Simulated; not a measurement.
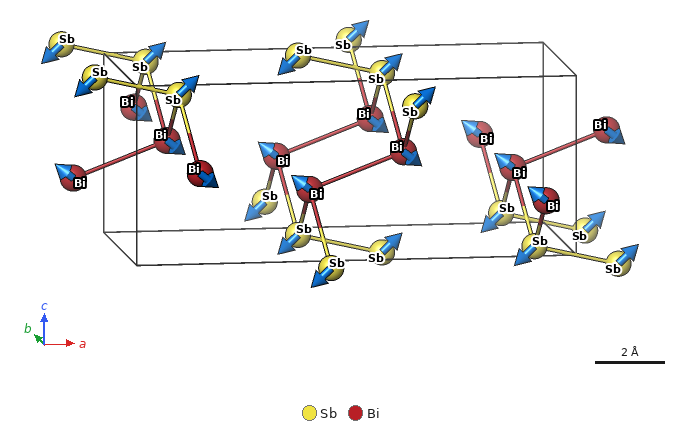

A relaxation of crystalline BiSb (a generated structure, set up in C2/m) (coarse preliminary run). The starting structure is drawn; blue arrows show the displacements (the part carried along by the change of the cell is left out), magnified 3 times.

The picture is a ball-and-stick view of the conventional cell (2 times the calculation's cell), seen slightly off an axis. Lengths and directions refer to the drawn axes.

Case: As → Bi, P → Sb on all its sites, cell and atoms relaxed.

All numbers below come from an electronic-structure code, DFT PBE, scalar-relativistic, plane waves, PAW. (plane-wave cutoff 420 eV; k-point mesh 6 × 6 × 4; occupations gaussian; smearing width 0.1 eV; no spin polarisation; cell and atoms relaxed; force threshold 0.05 eV/Å; at most 60 steps)

Question: Describe the change and its energy.

Answer: The largest moves relative to the cell, 0.28 Å, are those of Sb atoms. By element the largest moves are Sb 0.28 Å, Bi 0.25 Å. The volume changes by −6.9 %, with a 13.225 → 12.675 Å (−4.2 %), b 4.124 → 4.512 Å (+9.4 %), c 5.400 → 4.801 Å (−11.1 %), β 92.0° → 93.9°. Among the contacts that change: Sb–Sb 2.614 → 2.857 Å, Bi–Sb 2.793 → 3.031 Å, Bi–Bi 2.982 → 3.100 Å. Among the angles between lasting bonds that change: Sb–Sb–Bi 103.0° → 96.4°, Sb–Bi–Bi 99.7° → 93.3°. The space group stays C2/m (No. 12). The energy falls by 0.921 eV per cell of the calculation in 5 accepted moves (6 points after the start). The largest force component goes from 2.2 to 0.0075 eV/Å. Pressure: 7.82 GPa at the start and 0.09 GPa at the end. At 1 point the geometry stayed and the basis and grid were re-selected for the new cell (energy shift of 0.9 meV per cell of the calculation at most each time). The run took roughly 90 core-seconds on a shared host.
